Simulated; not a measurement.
Consider Co2Ge.

Input

```
crystal:
  lattice:
    - [4.0052799007, 0.0, 0.0]
    - [-2.0026399504, 3.4686741433, 0.0]
    - [0.0, 0.0, 5.015049]
  atoms:
    - { symbol: Ge, position: [0.6666666667, 0.3333333333, 0.75] }
    - { symbol: Ge, position: [0.3333333333, 0.6666666667, 0.25] }
    - { symbol: Co, position: [0.3333333333, 0.6666666667, 0.75], spin: 2.0 }
    - { symbol: Co, position: [0.0, 0.0, 0.0], spin: 2.0 }
    - { symbol: Co, position: [0.0, 0.0, 0.5], spin: 2.0 }
    - { symbol: Co, position: [0.6666666667, 0.3333333333, 0.25], spin: 2.0 }
hamiltonian:
  xc: pbesol
  pseudopotentials: { kind: paw }
magnetization:
  spin_polarized: true
kpoints:
  mp_grid: { grid: [7, 7, 5] }
scf:
  occupations: { method: fermi_dirac, width: 0.05 }
output:
  forces: true
  stress: true
  eigenvalues: true
  write_density: true
  write_potential: true
  elf: true
  volumetric_format: npy
relax:
  f_tol: 0.01
  max_steps: 40
```

Command:

```sh
dft run input.yaml --threads 2 --pin off --max-ram 5632MiB --backend cpu --events-out ev --progress --plain --runs-dir out
```

Below, planes, directions and counts refer to the conventional cell (a = 4.01 Å, b = 4.01 Å, c = 5.02 Å, α = 90.00°, β = 90.00°, γ = 120.00°).

The fields are those of the run's last geometry, not of the input's.

Space group P6₃/mmc; a cell that goes back to a database of computed crystals (as listed there, or changed since), not necessarily the ambient phase; computed pressure about −9 GPa in this cell; the program warned that a starting moment wasn't kept; spin-polarised, but the moments vanished.

Level of theory: Kohn-Sham DFT of a periodic cell, PBEsol, built-in PAW.

What will maps of the valence pseudo-density and electron localisation function show?

Co–Ge (2.51 Å): ρ at the midpoint is about 0.39 e/Å³, with its minimum of 0.33 e/Å³ about 1.4 Å from Co; the ELF is about 0.35 at the midpoint.

Does the calculation give a band gap?

It is gapless in this calculation (a metal or semimetal).

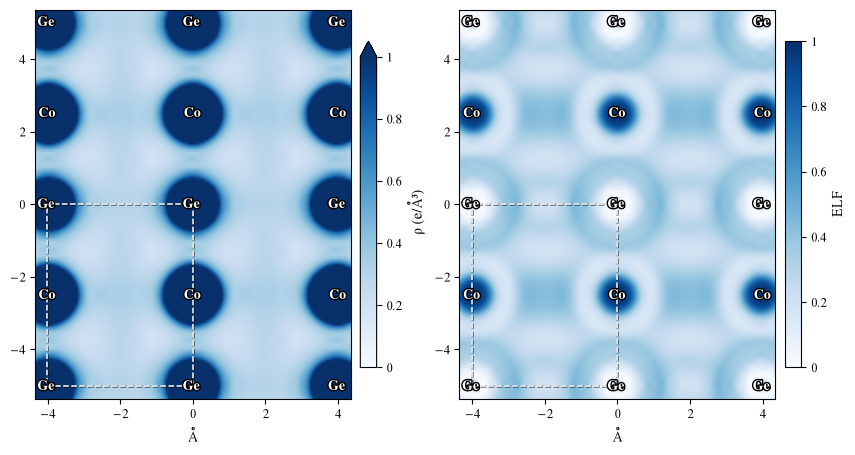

Computed valence pseudo-density and electron localisation function on the (100) plane of the conventional cell, in this order. 

The PBEsol relaxation behind this (6 atoms in its input) needed 18 s on 2 threads of Arm Neoverse V2, with a peak memory of 0.49 GiB. The host was shared, so the time is rough. The program was a development build.
